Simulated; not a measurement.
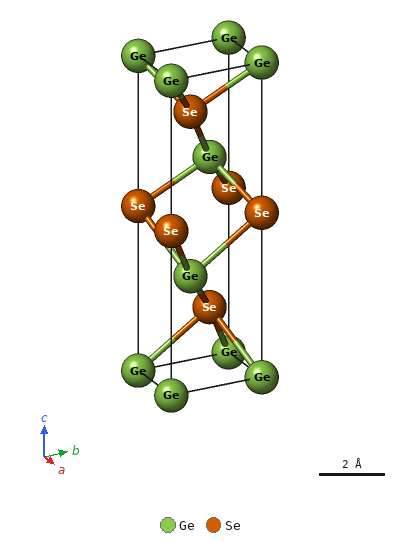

The input geometry (ball-and-stick view of the cell 3 times as large as that of the calculation, set on its symmetry axes, seen slightly off an axis). Near neighbours in the crystal (not all of them lie inside the picture): Ge has 6 Se at 2.70 to 2.97 Å; Se has 6 Ge at 2.70 to 2.97 Å.

Geometry relaxation of GeSe (part 1 of 2)

- system: GeSe (R3m, 2 atoms in the cell)
- method: DFT, PBEsol, plane waves, PAW

The structure was made by swapping elements on the sites of another compound; it need not be a known phase. The run did not end well.

**Input file**
```yaml
crystal:
  lattice:
    - [1.9827747403, 1.14475553, 3.3221116018]
    - [-1.9827747403, 1.14475553, 3.3221116018]
    - [0.0, -2.2895110601, 3.3221116018]
  atoms:
    - { symbol: Ge, position: [0.9991480248, 0.9991480248, 0.9991480248] }
    - { symbol: Se, position: [0.5218519752, 0.5218519752, 0.5218519752] }
  symmetry: { detect: false }
basis:
  ecutwfc: 420
kpoints:
  mp_grid: { grid: [12, 12, 12] }
hamiltonian:
  xc: pbesol
scf:
  occupations: { method: tetrahedron }
  eigensolver: { kind: davidson }
output:
  forces: true
  eigenvalues: true
  stress: true
relax:
  adjacent_minimum: "off"
  f_tol: 0.01
  max_steps: 60
  cell: { stress_tol: 0.1 }
```

Run on 1 thread of AMD EPYC (Zen 5), 192 GiB of memory available, shared host.

Run as:
```bash
dft run input.yaml --threads 1 --pin off --max-ram 2560MiB --backend cpu --events-out ev --progress --plain --runs-dir out
```

**What the program printed**
```
Warning: relax: with tetrahedron occupations the Hellmann–Feynman forces and the energy need not agree along the walk (scf.occupations.method in the input reference, under Limitations); prefer a smearing scheme for the relaxation and re-run the relaxed geometry with tetrahedron occupations for the final energies/DOS
Warning: output.forces, output.stress, relax.cell or npt_langevin: where a Kohn–Sham band that disperses or a degenerate level is filled in part under the method tetrahedron, the forces or the stress that this run publishes need not agree with its energy (scf.occupations.method in the input reference, under Limitations); prefer a smearing scheme for the forces or the stress
the start keeps a symmetry that the run doesn't impose, so 2 atoms are moved at random by 1.00e-2 Å, to let the relaxation leave a saddle point. relax.escape_saddle: false keeps them in place
Engine: dft, x86_64-unknown-linux-gnu
Pseudopotentials: kind: paw
Pseudopotential: Ge, paw, valence charge 14, recommended cutoff 420 eV (normal), Ge.paw
Pseudopotential: Se, paw, valence charge 16, recommended cutoff 420 eV (normal), Se.paw
Functional definition: PBEsol
  exchange = pbesol_x
  correlation = pbesol_c
davidson cushion auto → on  (no smearing: the cushion is to keep the highest requested band from converging to the state above it; pin scf.eigensolver.cushion to override)
Crystal: 2 atoms, lattice volume = 45.243 Å³
Basis set: ecut = 420 eV, 893 PW (Γ), exchange–correlation on 54×54×54 points (8 copies of the dense FFT grid, shifted against one another)
Bands: 19, of which v1, the nominal top of the filled ones, is band 15 counted from 1 (14 counted from 0)
Symmetry: 1 space group operations
k-points: 868 of 1728 (time reversal used)
Non-local potential: Ge, projectors of the file, l = 0: 2, l = 1: 2, l = 2: 3, l = 3: 1
Non-local potential: Se, projectors of the file, l = 0: 2, l = 1: 2, l = 2: 3, l = 3: 1
PAW form: soft (Blöchl's): semilocal exchange-correlation on the pseudo side does not see the compensation charge
PAW frozen core: Ge, regenerated for the run's functional, and the local potential with it (the file was generated under x = pbe(κ = 0.804, μ = 0.2195149727645171), c = pbe(β = 0.06672455060314922))
PAW frozen core: Se, regenerated for the run's functional, and the local potential with it (the file was generated under x = pbe(κ = 0.804, μ = 0.2195149727645171), c = pbe(β = 0.06672455060314922))
PAW one-centre angular grid: Ge, 590 points (default); XC on 64 Gauss nodes
PAW one-centre angular grid: Se, 590 points (default); XC on 64 Gauss nodes
Initial density: superposition of atomic densities (neutral atoms: chi_scale 0, normalization atom), corrected by the library's trained network
Initial wavefunctions: pseudopotential atomic-orbital guess
Functional: x = pbesol(κ = 0.804, μ = 0.12345679012345678), c = pbesol(β = 0.046)
SCF iter   1: F=—  HF=-9678.185675 eV  |F-HF|=—  |Δ(HF+E_count)|=         —  Δρ=1.79e-3  dr2=1.62e-3  ethr=1.77e-3  ⟨swp⟩=6.9  Hψ=65676  notcnv=0
preconditioner: auto → none  [insulator: Δε(μ)=0.252 eV  Ē_g=10.051 eV  n_scr=14 (ndim 8)  ℏωp=17.5 eV  f_vac=0.012  ε∞_Penn≈4.0]
iter 2 solved again at ethr=4.98e-7 eV; its pass at ethr=5.40e-6 eV (dr2=1.49e-4 eV) is discarded
SCF iter   2: F=—  HF=-9678.185293 eV  |F-HF|=—  |Δ(HF+E_count)|=   3.81e-4  Δρ=7.25e-4  dr2=1.50e-4  ethr=4.98e-7  ⟨swp⟩=2.0  Hψ=92006  notcnv=0
SCF iter   3: F=—  HF=-9678.185313 eV  |F-HF|=—  |Δ(HF+E_count)|=   1.94e-5  Δρ=3.33e-4  dr2=3.08e-5  ethr=4.98e-7  ⟨swp⟩=3.0  Hψ=41412  notcnv=0
SCF iter   4: F=—  HF=-9678.185332 eV  |F-HF|=—  |Δ(HF+E_count)|=   1.97e-5  Δρ=1.72e-4  dr2=1.09e-5  ethr=1.03e-7  ⟨swp⟩=3.0  Hψ=46369  notcnv=0
SCF iter   5: F=—  HF=-9678.185332 eV  |F-HF|=—  |Δ(HF+E_count)|=   8.51e-7  Δρ=3.32e-5  dr2=3.00e-7  ethr=3.63e-8  ⟨swp⟩=3.0  Hψ=45603  notcnv=0
SCF iter   6: F=—  HF=-9678.185332 eV  |F-HF|=—  |Δ(HF+E_count)|=   9.74e-8  Δρ=7.57e-6  dr2=9.33e-9  ethr=1.00e-9  ⟨swp⟩=4.0  Hψ=49976  notcnv=0
SCF iter   7: F=—  HF=-9678.185332 eV  |F-HF|=—  |Δ(HF+E_count)|=   5.23e-9  Δρ=1.86e-6  dr2=1.22e-9  ethr=3.11e-11  ⟨swp⟩=3.1  Hψ=48661  notcnv=0
SCF iter   8: F=—  HF=-9678.185332 eV  |F-HF|=—  |Δ(HF+E_count)|=  4.02e-10  Δρ=4.96e-7  dr2=3.61e-11  ethr=4.07e-12  ⟨swp⟩=3.0  Hψ=42505  notcnv=0
SCF iter   9: F=-9678.185332 eV  HF=-9678.185332 eV  |F-HF|=0.00e0  |Δ(HF+E_count)|=  2.73e-11  Δρ=1.65e-7  dr2=3.67e-12  ethr=1.00e-12  ⟨swp⟩=3.0  Hψ=39043  notcnv=0
SCF 1 converged in 9 iterations: F = -9678.185332 eV  dr2 = 3.67e-12
  Residual-converged pass: ⟨swp⟩=3.1  Hψ=44402  notcnv=0  max |occ|·‖R‖ = 1.9e-7 eV (tolerance 1.9e-7 eV)  dr2=2.91e-12  dr2_onsite=5.44e-12  max |Δocc| = 0.0e0
  greatest PAW one-centre occupation: 1.000 electrons in one spin orbital (limit 2), on the Se atom at site 1 (counted from 0), in its partial waves of l = 2
relax step   1: F+E_penalty+E_count = -9678.18533160 eV  Δ(F+E_penalty+E_count) = +0.000e0 eV  max|allowed force component| = 8.867e-2 eV/Å  Δτ_max = 0.0000 Å  P = -2.034 GPa  Ω = 45.243 Å³  (9 SCF iters, accepted)
Crystal: 2 atoms, lattice volume = 42.800 Å³
Basis set: ecut = 420 eV, 875 PW (Γ), exchange–correlation on 54×54×54 points (8 copies of the dense FFT grid, shifted against one another)
Initial density: handed on by an earlier stage of this run
Initial wavefunctions: those handed on with the density
iter 1 solved again at ethr=4.43e-5 eV; its pass at ethr=1.00e-1 eV (dr2=1.33e-2 eV) is discarded
SCF iter   1: F=—  HF=-9678.193874 eV  |F-HF|=—  |Δ(HF+E_count)|=         —  Δρ=2.73e-3  dr2=6.16e-3  ethr=4.43e-5  ⟨swp⟩=4.3  Hψ=103566  notcnv=0
preconditioner: auto → none  [insulator: Δε(μ)=0.334 eV  Ē_g=19.722 eV  n_scr=14 (ndim 8)  ℏωp=25.4 eV  f_vac=0.002  ε∞_Penn≈2.7]
SCF iter   2: F=—  HF=-9678.192222 eV  |F-HF|=—  |Δ(HF+E_count)|=   1.65e-3  Δρ=1.04e-3  dr2=6.45e-4  ethr=2.05e-5  ⟨swp⟩=3.3  Hψ=42557  notcnv=0
SCF iter   3: F=—  HF=-9678.192026 eV  |F-HF|=—  |Δ(HF+E_count)|=   1.97e-4  Δρ=4.16e-4  dr2=8.24e-5  ethr=2.15e-6  ⟨swp⟩=3.0  Hψ=46393  notcnv=0
iter 4 solved again at ethr=1.32e-8 eV; its pass at ethr=2.75e-7 eV (dr2=3.95e-6 eV) is discarded
SCF iter   4: F=—  HF=-9678.192029 eV  |F-HF|=—  |Δ(HF+E_count)|=   3.47e-6  Δρ=9.47e-5  dr2=3.81e-6  ethr=1.32e-8  ⟨swp⟩=3.3  Hψ=80045  notcnv=0  defer=1
SCF iter   5: F=—  HF=-9678.192030 eV  |F-HF|=—  |Δ(HF+E_count)|=   5.81e-7  Δρ=1.50e-5  dr2=5.89e-8  ethr=1.27e-8  ⟨swp⟩=3.0  Hψ=38419  notcnv=0
SCF iter   6: F=—  HF=-9678.192030 eV  |F-HF|=—  |Δ(HF+E_count)|=   4.52e-8  Δρ=4.12e-6  dr2=4.60e-9  ethr=1.96e-10  ⟨swp⟩=3.7  Hψ=52224  notcnv=0
SCF iter   7: F=—  HF=-9678.192030 eV  |F-HF|=—  |Δ(HF+E_count)|=  4.29e-10  Δρ=1.10e-6  dr2=1.74e-10  ethr=1.53e-11  ⟨swp⟩=3.1  Hψ=47771  notcnv=0
SCF iter   8: F=-9678.192030 eV  HF=-9678.192030 eV  |F-HF|=1.46e-11  |Δ(HF+E_count)|=    0.00e0  Δρ=2.46e-7  dr2=9.35e-12  ethr=1.00e-12  ⟨swp⟩=3.2  Hψ=44353  notcnv=0
SCF 2 converged in 8 iterations: F = -9678.192030 eV  dr2 = 9.35e-12
  Residual-converged pass: ⟨swp⟩=3.2  Hψ=41307  notcnv=0  max |occ|·‖R‖ = 1.9e-7 eV (tolerance 1.9e-7 eV)  dr2=9.11e-12  dr2_onsite=1.77e-11  max |Δocc| = 0.0e0
relax step   2: F+E_penalty+E_count = -9678.19202970 eV  Δ(F+E_penalty+E_count) = -6.698e-3 eV  max|allowed force component| = 2.427e-2 eV/Å  Δτ_max = 0.0062 Å  P = +1.311 GPa  Ω = 42.800 Å³  energy of the carried Pulay correction = +2.946e-4 eV  (8 SCF iters, accepted)
Crystal: 2 atoms, lattice volume = 43.754 Å³
iter 1 solved again at ethr=6.91e-6 eV; its pass at ethr=1.00e-1 eV (dr2=2.07e-3 eV) is discarded
SCF iter   1: F=—  HF=-9678.195746 eV  |F-HF|=—  |Δ(HF+E_count)|=         —  Δρ=1.08e-3  dr2=9.65e-4  ethr=6.91e-6  ⟨swp⟩=4.4  Hψ=103822  notcnv=0
preconditioner: auto → none  [insulator: Δε(μ)=0.305 eV  Ē_g=19.575 eV  n_scr=14 (ndim 8)  ℏωp=25.1 eV  f_vac=0.007  ε∞_Penn≈2.6]
SCF iter   2: F=—  HF=-9678.195498 eV  |F-HF|=—  |Δ(HF+E_count)|=   2.48e-4  Δρ=4.27e-4  dr2=1.11e-4  ethr=3.22e-6  ⟨swp⟩=3.4  Hψ=42747  notcnv=0
SCF iter   3: F=—  HF=-9678.195467 eV  |F-HF|=—  |Δ(HF+E_count)|=   3.14e-5  Δρ=1.76e-4  dr2=1.41e-5  ethr=3.69e-7  ⟨swp⟩=3.0  Hψ=45527  notcnv=0
iter 4 solved again at ethr=2.16e-9 eV; its pass at ethr=4.71e-8 eV (dr2=6.48e-7 eV) is discarded
SCF iter   4: F=—  HF=-9678.195470 eV  |F-HF|=—  |Δ(HF+E_count)|=   3.65e-6  Δρ=3.92e-5  dr2=6.29e-7  ethr=2.16e-9  ⟨swp⟩=3.3  Hψ=81111  notcnv=0  defer=4
SCF iter   5: F=—  HF=-9678.195471 eV  |F-HF|=—  |Δ(HF+E_count)|=   1.49e-7  Δρ=6.44e-6  dr2=1.06e-8  ethr=2.10e-9  ⟨swp⟩=3.0  Hψ=38874  notcnv=0
SCF iter   6: F=—  HF=-9678.195471 eV  |F-HF|=—  |Δ(HF+E_count)|=   8.81e-9  Δρ=2.15e-6  dr2=1.18e-9  ethr=3.52e-11  ⟨swp⟩=4.0  Hψ=53985  notcnv=0
SCF iter   7: F=-9678.195471 eV  HF=-9678.195471 eV  |F-HF|=1.82e-11  |Δ(HF+E_count)|=  2.56e-10  Δρ=6.26e-7  dr2=5.94e-11  ethr=3.95e-12  ⟨swp⟩=3.0  Hψ=45989  notcnv=0
SCF 3 converged in 7 iterations: F = -9678.195471 eV  dr2 = 5.94e-11
  Residual-converged pass: ⟨swp⟩=3.3  Hψ=45520  notcnv=0  max |occ|·‖R‖ = 1.9e-7 eV (tolerance 1.9e-7 eV)  dr2=5.68e-11  dr2_onsite=2.94e-11  max |Δocc| = 0.0e0
relax step   3: F+E_penalty+E_count = -9678.19547064 eV  Δ(F+E_penalty+E_count) = -3.441e-3 eV  max|allowed force component| = 1.177e-2 eV/Å  Δτ_max = 0.0043 Å  P = -0.079 GPa  Ω = 43.754 Å³  energy of the carried Pulay correction = +1.776e-4 eV  (7 SCF iters, accepted)
Crystal: 2 atoms, lattice volume = 43.847 Å³
iter 1 solved again at ethr=5.48e-7 eV; its pass at ethr=1.00e-1 eV (dr2=1.65e-4 eV) is discarded
SCF iter   1: F=—  HF=-9678.195513 eV  |F-HF|=—  |Δ(HF+E_count)|=         —  Δρ=8.08e-4  dr2=1.58e-4  ethr=5.48e-7  ⟨swp⟩=5.9  Hψ=106062  notcnv=0
preconditioner: auto → none  [insulator: Δε(μ)=0.342 eV  Ē_g=19.593 eV  n_scr=14 (ndim 8)  ℏωp=25.1 eV  f_vac=0.006  ε∞_Penn≈2.6]
SCF iter   2: F=—  HF=-9678.195479 eV  |F-HF|=—  |Δ(HF+E_count)|=   3.36e-5  Δρ=3.48e-4  dr2=2.52e-5  ethr=5.25e-7  ⟨swp⟩=2.8  Hψ=37889  notcnv=0
SCF iter   3: F=—  HF=-9678.195481 eV  |F-HF|=—  |Δ(HF+E_count)|=   1.64e-6  Δρ=1.02e-4  dr2=5.22e-6  ethr=8.39e-8  ⟨swp⟩=3.0  Hψ=43623  notcnv=0
iter 4 solved again at ethr=5.77e-10 eV; its pass at ethr=1.74e-8 eV (dr2=1.73e-7 eV) is discarded
SCF iter   4: F=—  HF=-9678.195479 eV  |F-HF|=—  |Δ(HF+E_count)|=   1.35e-6  Δρ=2.50e-5  dr2=1.84e-7  ethr=5.77e-10  ⟨swp⟩=3.9  Hψ=89516  notcnv=0
SCF iter   5: F=—  HF=-9678.195479 eV  |F-HF|=—  |Δ(HF+E_count)|=   3.56e-8  Δρ=6.47e-6  dr2=9.53e-9  ethr=5.77e-10  ⟨swp⟩=3.0  Hψ=42638  notcnv=0
SCF iter   6: F=—  HF=-9678.195479 eV  |F-HF|=—  |Δ(HF+E_count)|=   4.82e-9  Δρ=1.72e-6  dr2=4.25e-10  ethr=3.18e-11  ⟨swp⟩=3.0  Hψ=44021  notcnv=0
SCF iter   7: F=-9678.195479 eV  HF=-9678.195479 eV  |F-HF|=6.55e-11  |Δ(HF+E_count)|=  4.15e-10  Δρ=4.38e-7  dr2=4.78e-11  ethr=1.42e-12  ⟨swp⟩=3.7  Hψ=51564  notcnv=0
SCF 4 converged in 7 iterations: F = -9678.195479 eV  dr2 = 4.78e-11
  Residual-converged pass: ⟨swp⟩=3.0  Hψ=41439  notcnv=0  max |occ|·‖R‖ = 1.8e-7 eV (tolerance 1.9e-7 eV)  dr2=4.84e-11  dr2_onsite=5.70e-11  max |Δocc| = 0.0e0
relax step   4: F+E_penalty+E_count = -9678.19547932 eV  Δ(F+E_penalty+E_count) = -8.681e-6 eV  max|allowed force component| = 1.445e-2 eV/Å  Δτ_max = 0.0097 Å  P = -0.032 GPa  Ω = 43.847 Å³  energy of the carried Pulay correction = +1.664e-4 eV  (7 SCF iters, accepted)
```

Timing: the run behind this (2 atoms in its input) was stopped at its time limit after 3.5 min of wall time on one thread of AMD EPYC 9R45 (Zen 5). The machine was shared, so the time is rough. The program was a development build.
